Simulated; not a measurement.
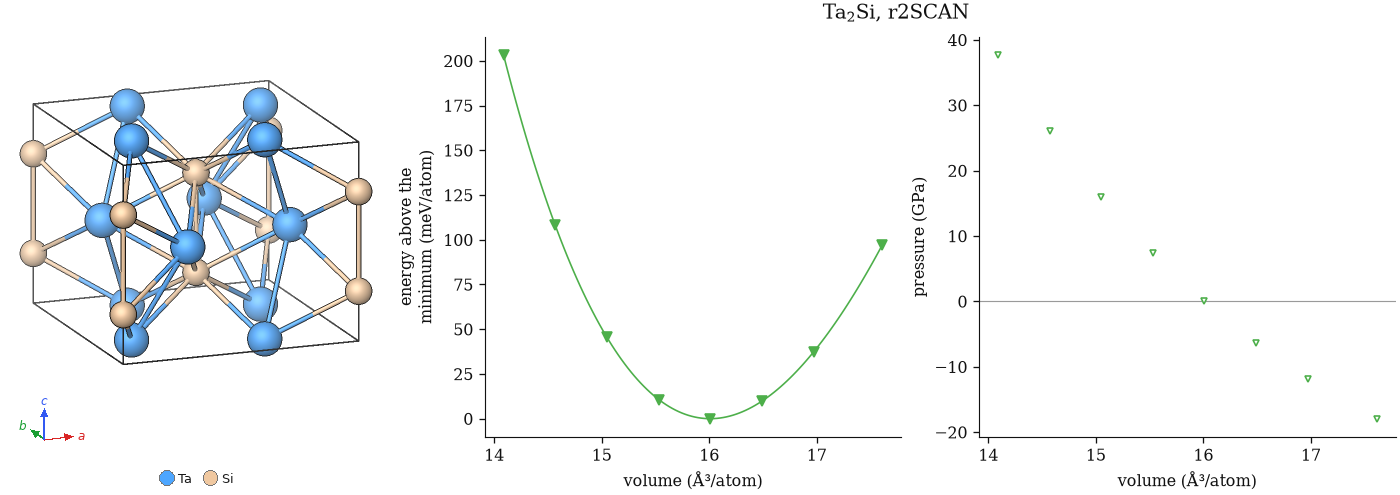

**Figure.** Energy above the minimum and pressure against volume for Ta₂Si, space group I4/mcm (No. 140). The conventional cell is drawn beside the plot.

A third-order Birch–Murnaghan fit gives V0 = 16.01 Å³/atom, B0 = 228 GPa and B′ = 4.0. The energy above the minimum is 203.0 meV/atom at volume 14.088 Å³/atom and 97.3 meV/atom at 17.611 Å³/atom; the lowest computed point is at volume 16.010 Å³/atom (0.0 meV/atom). The pressure falls from 37.63 GPa at volume 14.088 Å³/atom to −17.94 GPa at 17.611 Å³/atom, and changes sign near 16.01 Å³/atom. The solid is metallic at every point.

How it was computed, with an electronic-structure code: third-order Birch-Murnaghan fit to density functional energies at scaled volumes of the given relaxed cell, shape and atoms relaxed at each volume (as far as symmetry leaves them free); energies count from the fitted minimum; plane waves with PAW datasets, Γ-centred k mesh. Level: r2SCAN, no spin polarisation.

wave cutoff 500 eV; k mesh 10×10×10; occupations Gaussian; smearing width 0.1 eV.

Cell as given: a = 5.040 Å, b = 5.040 Å, c = 5.040 Å, α = 104.54°, β = 104.54°, γ = 119.87°; 6 atoms.

Timing: 8 of the runs behind this (inputs of 6 atoms) took 66 s to 2.9 min of wall time each (median 2.2 min), on one thread of Intel Xeon 6975P-C (Granite Rapids) or Intel Xeon Platinum 8259CL (Skylake/Cascade Lake). The hosts were shared, and the program was a development build.
